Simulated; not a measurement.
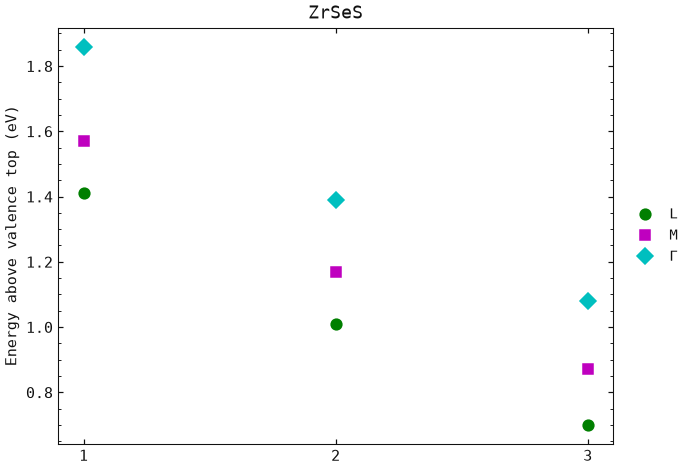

Lowest conduction level at each named k point, counted from the valence-band top at Γ, by several methods on one cell of ZrSeS, space group Cm (No. 8), 3 atoms in the primitive cell, relaxed with r2SCAN+rVV10, then under +3.45 % uniaxial x strain; a = 3.86 Å, b = 3.76 Å, c = 6.03 Å, α = 90.00°, β = 90.00°, γ = 120.85°. All runs are without spin-orbit coupling and carry no moments. Points keep the names that they have in the unstrained cell. The names follow the standardised cell of this lattice; in reduced coordinates of the cell that was run, L is (0.5, 0, 0.5) and M is (0.5, 0, 0).

Which column is which method? They are HSE06, PBE and r2SCAN.

1 is HSE06; 2 is r2SCAN; 3 is PBE.

```csv
method,program,L (eV),M (eV),Γ (eV)
PBE,unnamed code,0.70,0.87,1.08
r2SCAN,unnamed code,1.01,1.17,1.39
HSE06,unnamed code,1.41,1.57,1.86
```

Does HSE06 shift these levels rigidly from PBE?

The shifts are +0.71 eV at L, +0.70 eV at M and +0.78 eV at Γ, and at points that aren't plotted +0.78 eV (A), +0.86 eV (K) and +0.89 eV (H): over the named points that both runs hold, a spread of 0.19 eV on a mean of 0.79 eV, so one shift describes them only roughly.

Settings. PBE: built-in PAW set, 12×12×4 k mesh, 420 eV cutoff, Fermi-Dirac smearing of 0.02 eV. r2SCAN: built-in PAW set, 12×12×4 k mesh, 500 eV cutoff, fixed occupations. HSE06: built-in PAW set, 6×6×4 k mesh, 420 eV cutoff, fixed occupations.

Spin-orbit coupling is left out, which matters for Se. The cell comes from a database of computed structures, and whether it is the stable form of this composition wasn't checked. LDA, GGA and most meta-GGA functionals understate gaps. r2SCAN and HSE06: the PAW data sets were made with another functional. HSE06: the k mesh is thin for exact exchange. The names follow the standardised cell of this lattice; in reduced coordinates of the cell that was run, A is (0, 0, 0.5), K is (0.333, 0.333, 0) and H is (0.333, 0.333, 0.5).

Wall-clock times with 3 atoms in the input: PBE single point, 2.8 s; r2SCAN single point, 6.6 s; HSE06 single point, 52 s. They ran on 4 threads of AMD EPYC 9R45 (Zen 5). Launch command: `dft run input.yaml --threads 4 --pin off --max-ram 4608MiB --backend cpu --events-out ev --progress --plain --runs-dir out`. Each time covers all that its run computed. The hosts were shared, and the program was a development build.
